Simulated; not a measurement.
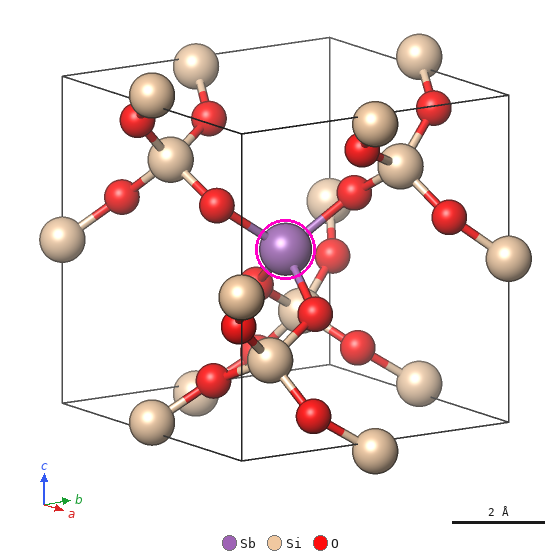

Shown here is a ball-and-stick view of the crystal, taken from a general direction. One supercell is framed, with atoms on its boundary repeated. The host is SiO2, in a cell of 24 sites, and the cell is neutral. A ring marks the defect's site.

Spot the defect.

Antimony on a silicon site (a substitutional impurity). It is bonded to four O in a tetrahedral arrangement at about 2.0 Å.

Level of theory: DFT PBEsol, scalar-relativistic, plane waves, PAW. Settings were wavefunction cutoff 420 eV, Brillouin-zone sampling on a 2×2×2 mesh, Gaussian smearing of 0.02 eV, collinear spins.

Is there a net spin in the supercell?

Yes, 1.0 μB in the cell.

The atoms were relaxed in the host's cell with the program, DFT PBEsol, scalar-relativistic, plane waves, PAW.

The PBEsol relaxation behind this (24 atoms in its input) took 15 s (wall time) on 8 threads of Arm Neoverse V1, with a peak memory of 0.64 GiB. The machine was shared, and the program was a development build.
